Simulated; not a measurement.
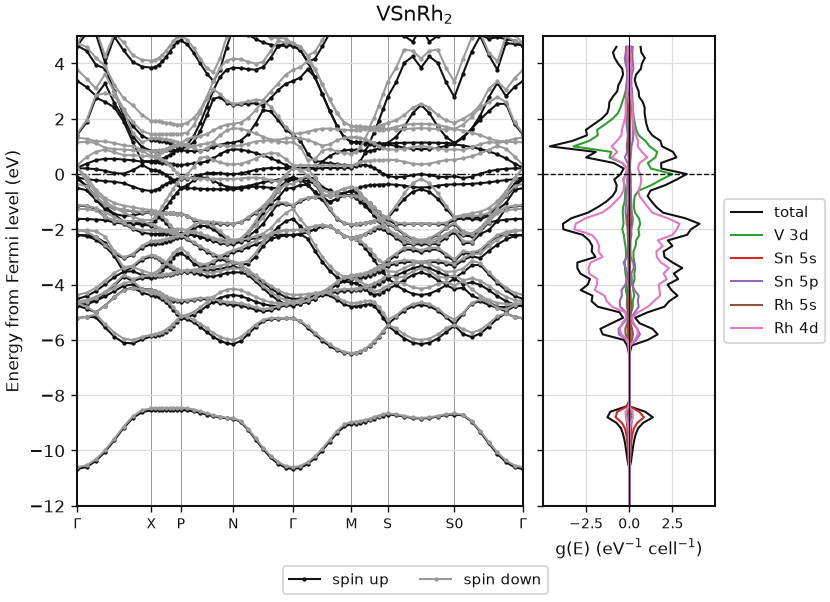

Band structure and density of states. Energies are counted from the Fermi level. The path runs straight from each named point to the next. The partial curves are projected on Löwdin-orthogonalised atomic shells. Spin-down states are drawn negative.

Question: Which Bravais lattice do the labels of the path belong to?

Answer: A body-centred tetragonal lattice: the path Γ–X–P–N–Γ–M–S–S0–Γ runs through the special points of its Brillouin zone.

System: VSnRh2, space group I4/mmm, 4 atoms in the cell.

```
V Sn Rh
1.0
    -2.03116    2.03116    3.64550
     2.03116   -2.03116    3.64550
     2.03116    2.03116   -3.64550
V Sn Rh
1 1 2
Direct
  0.00000 0.00000 0.00000
  0.50000 0.50000 0.00000
  0.25000 0.75000 0.50000
  0.75000 0.25000 0.50000
```

DFT, PBE, PAW with the program's default frozen-core files, scalar-relativistic, spin-polarised, 10×10×13 k mesh, 420 eV cutoff.

Question: Does this material conduct, going by its bands?

Answer: A metal: 1 spin-up and 3 spin-down bands cross the Fermi level along this path.

Question: Where is the centre of the V 3d band?

Answer: Over the range shown, the centre of the V 3d weight lies 0.0 eV below the Fermi level, and about 40 % of the shell is filled. The centres of the two spins are 0.9 eV apart (the exchange splitting).

Cost: the run behind this (4 atoms in its input) took 2.8 min of wall time on one thread (processor not recorded). The program was a development build.
